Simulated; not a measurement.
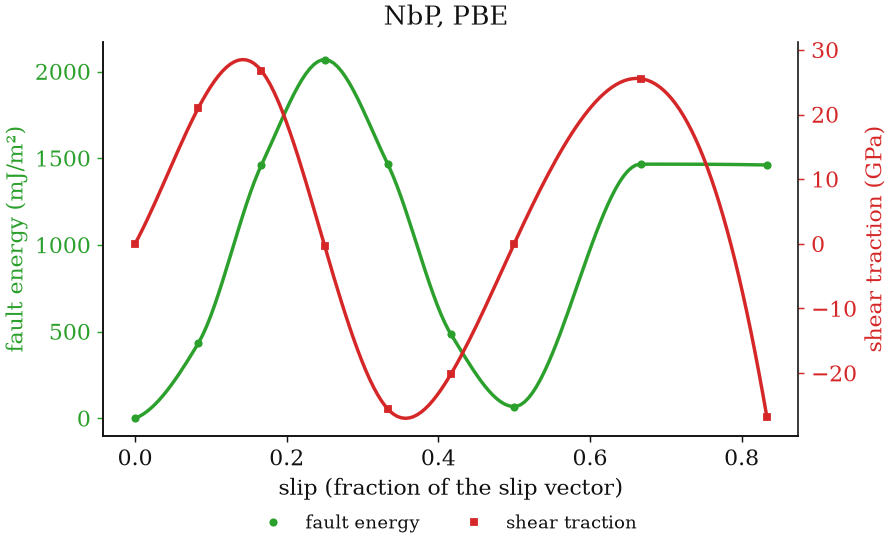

The plot gives the computed fault energy and shear traction against slip for NbP, space group I4_1md (No. 109).

Cell as given: a = 3.347 Å, b = 3.347 Å, c = 11.428 Å, α = 90.00°, β = 90.00°, γ = 90.00°; 8 atoms.

Method: rigid slide of a crystal across a plane by tilting cell vector c, one fault a cell, unrelaxed, by plane-wave density functional theory with PAW datasets, free energies less that of the undisturbed cell; scalar-relativistic. Level: PBE, no spin polarisation.

- wave cutoff: 420 eV
- k mesh: 14×14×4
- occupations: Gaussian
- smearing width: 0.15 eV
- k shift: (0, 0, 0) (mesh steps)
- start: relaxed
- height of the cut: 0 (fraction of cell vector c)
- slip vector: (1, -1) (multiples of cell vectors a and b)

The points at slip 0.6667 and 0.8333 follow from computed ones by symmetry.

Give the values behind the plot as a table.

```json
{"slip (fraction of the slip vector)": "0.0000", "fault energy (mJ/m²)": "0.0", "shear traction (GPa)": "0.00"}
{"slip (fraction of the slip vector)": "0.0833", "fault energy (mJ/m²)": "432.4", "shear traction (GPa)": "20.98"}
{"slip (fraction of the slip vector)": "0.1667", "fault energy (mJ/m²)": "1461.2", "shear traction (GPa)": "26.77"}
{"slip (fraction of the slip vector)": "0.2500", "fault energy (mJ/m²)": "2069.1", "shear traction (GPa)": "-0.32"}
{"slip (fraction of the slip vector)": "0.3333", "fault energy (mJ/m²)": "1466.0", "shear traction (GPa)": "-25.55"}
{"slip (fraction of the slip vector)": "0.4167", "fault energy (mJ/m²)": "484.1", "shear traction (GPa)": "-20.12"}
{"slip (fraction of the slip vector)": "0.5000", "fault energy (mJ/m²)": "67.6", "shear traction (GPa)": "0.00"}
{"slip (fraction of the slip vector)": "0.6667", "fault energy (mJ/m²)": "1466.0", "shear traction (GPa)": "25.55"}
{"slip (fraction of the slip vector)": "0.8333", "fault energy (mJ/m²)": "1461.2", "shear traction (GPa)": "-26.77"}
```

Time and hardware: 7 of the runs behind this (PBE single point; inputs of 8 atoms) took 33 to 85 s of wall time each (median 74 s), on 2 threads of Arm Neoverse V2. Launch command: `dft run input.yaml --threads 2 --pin off --max-ram 5120MiB --backend cpu --events-out ev --progress --plain --runs-dir out`. The hosts were shared, and the program was a development build.
